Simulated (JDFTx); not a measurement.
# Energy of TiTe$_{2}$ along an even scaling of the cell

System: TiTe$_{2}$ (3 atoms in the cell).
Method: Kohn-Sham DFT of a periodic cell, PBEsol, PseudoDojo-SR-PBEsol-0.4.1-standard, no spin polarisation (JDFTx 1.7.0 (patched build)).

The 7 runs differ only in the geometry, by an even scaling of the cell at fixed fractional positions. The structure derives from an entry of the Crystallography Open Database.

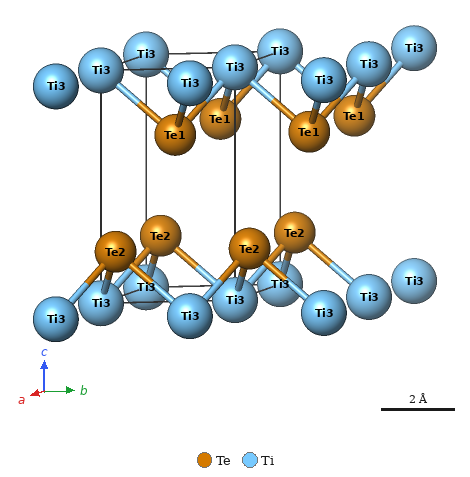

Figure 1. The structure of run 4 (ball-and-stick view of the cell of the calculation, repeated 2 × 2 × 1, seen slightly off an axis; atoms are numbered from 1 in the order of the input). An atom can appear more than once, as a periodic image.

## Input of run 4
```
lattice \
    7.1374955727    -3.5687477864     0.0000000000 \
    0.0000000000     6.1812524854     0.0000000000 \
    0.0000000000     0.0000000000    12.2794403578
coords-type Lattice
ion Te     0.3333333333     0.6666666667     0.7372000000 1
ion Te     0.6666666667     0.3333333333     0.2628000000 1
ion Ti     0.0000000000     0.0000000000     0.0000000000 1

ion-species pseudo/Te.upf
ion-species pseudo/Ti.upf
elec-cutoff 42 336
elec-ex-corr gga-PBEsol
kpoint-folding 8 8 4
elec-smearing Fermi 0.0018374661
elec-n-bands 30
electronic-SCF nIterations 100 energyDiffThreshold 1e-09
electronic-minimize nIterations 30 energyDiffThreshold 1e-7
forces-output-coords Cartesian

dump-name run.$VAR
dump End Ecomponents EigStats BandEigs Kpoints Forces Stress ElecDensity Dtot KEdensity
```

Command:
```bash
jdftx -c 1 -i TiTe2.in -o TiTe2.out
```

Run 3 differs from it as follows:
```diff
-    7.1374955727    -3.5687477864     0.0000000000 \
-    0.0000000000     6.1812524854     0.0000000000 \
-    0.0000000000     0.0000000000    12.2794403578
+    7.0895914745    -3.5447957373     0.0000000000 \
+    0.0000000000     6.1397663194     0.0000000000 \
+    0.0000000000     0.0000000000    12.1970255232
```

## Results, with one run withheld

```tsv
run	volume per atom (Å³)	free energy per atom, from the lowest run given (meV)	pressure (GPa)
1	25.154	4.37	2.09
2	25.689	0.00	0.51
3	26.225	?	?
4	26.760	5.77	−2.18
5	27.295	14.93	−3.32
6	27.830	27.73	−4.35
7	28.365	43.79	−5.28
```

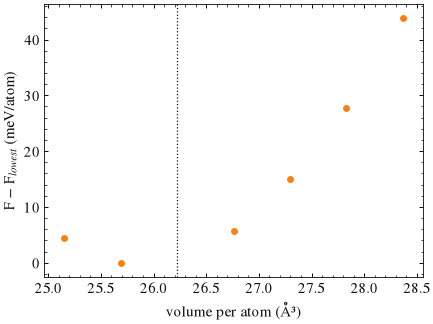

Figure 2. Free energy per atom of the runs given; the dotted line marks run 3.

Fit the runs given and predict run 3.

A cubic polynomial in V^(−2/3) (the Birch–Murnaghan form), fitted to the 6 runs given, misses them by under 0.01 meV per atom. With x = V^(−2/3) − 0.11164 Å⁻², it reads F = 6.4358 − 5104.9 x + 9.6247e+05 x² + 7.3024e+05 x³ (meV per atom). At run 3 it gives 0.64 meV per atom, and the run itself gives 0.64. The slope of the fit gives a pressure −dF/dV of −0.89 GPa there, and the run prints −0.91 GPa. The fit has its minimum at 25.883 Å³ per atom, where V d²F/dV² gives 69.6 GPa. Cell shape and fractional positions are held, so this is the stiffness under even scaling; the relaxed bulk modulus wasn't computed and can be far lower in a crystal of layers, chains or molecules like this one.

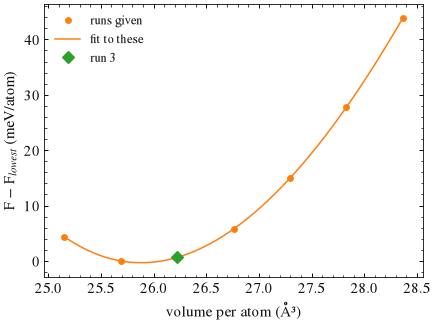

Figure 3. The fit and the withheld run.

## Some lines of the output (run 3)
```
[...]
unit cell volume = 530.917
     Etot =     -245.0614972679661037
        F =     -245.0619206914226140
	HOMO-LUMO gap: +0.001364
	Optical gap  : +0.012678 at state 3 ( [ +0.000000 +0.125000 +0.000000 ] spin 0 )
```

Run times: 7 timed runs behind this (PBEsol equation of state; inputs of 3 atoms) took 3.1 to 3.7 min of wall time each (median 3.2 min), on one thread of Intel Xeon 6975P-C (Granite Rapids). The hosts were shared, so the times are rough.
